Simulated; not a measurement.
Consider Si2Ni.

```
CELL_PARAMETERS angstrom
2.69570 0.00000 2.69570
-2.69570 2.69570 0.00000
-10.78282 -10.78282 10.78282
ATOMIC_POSITIONS crystal
Si 0.33336 0.66668 0.04485
Si 0.66670 0.33335 0.71151
Si 0.00003 0.00001 0.37818
Si 0.66651 0.33325 0.20509
Si 0.33317 0.66659 0.53842
Si 0.99984 0.99992 0.87175
Si 0.33317 0.66659 0.28842
Si 0.99984 0.99992 0.62175
Si 0.66651 0.33325 0.95509
Si 0.66670 0.33335 0.46151
Si 0.00003 0.00001 0.12818
Si 0.33336 0.66668 0.79485
Ni 0.66667 0.33333 0.58299
Ni 0.00000 0.00000 0.24966
Ni 0.33333 0.66667 0.91632
Ni 0.66653 0.33327 0.08361
Ni 0.33320 0.66660 0.41695
Ni 0.99987 0.99993 0.75028
```

Space group R-3m (the run itself found C2/m); not relaxed (largest force 0.8 eV/Å); computed without spin polarisation.

Theory: DFT PBEsol, scalar-relativistic, plane waves, PAW.

> What can the converged valence pseudo-density and electron localisation function tell about the bonding?

Si–Ni (2.27 Å): the density is about 0.53 e/Å³ at the midpoint; the ELF peaks at about 0.75 in the valence shell of Si, 0.9 Å from its nucleus, and is about 0.50 at the midpoint.
Si–Ni (2.40 Å): ρ is about 0.44 e/Å³ halfway; the ELF peaks at about 0.80 in the valence shell of Si, 0.9 Å from its nucleus, and is about 0.55 at the midpoint.

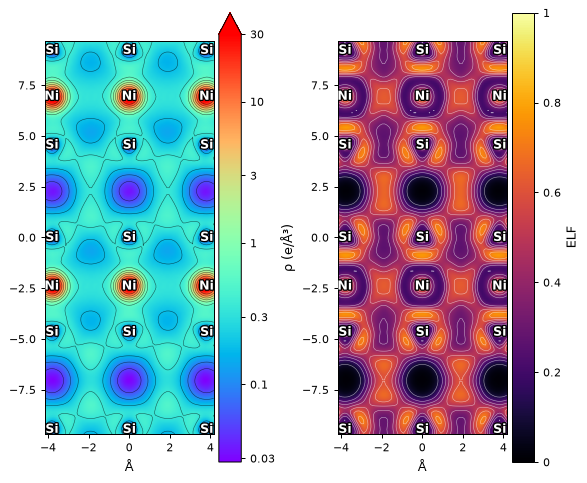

Computed valence pseudo-density and electron localisation function on the (010) plane of the conventional cell, in this order. 

Core electrons are frozen (PAW), and the valence fields are smoothed inside the atomic spheres.

Cost: the PBEsol single point behind this (6 atoms in its input) took 88 s of wall time on 2 threads of Arm Neoverse N1, with a peak memory of 1.1 GiB. Launch command: `dft run input.yaml --threads 2 --pin off --max-ram 5120MiB --backend cpu --events-out ev --progress --plain --runs-dir out`. The host was shared with other jobs. The program was a development build.
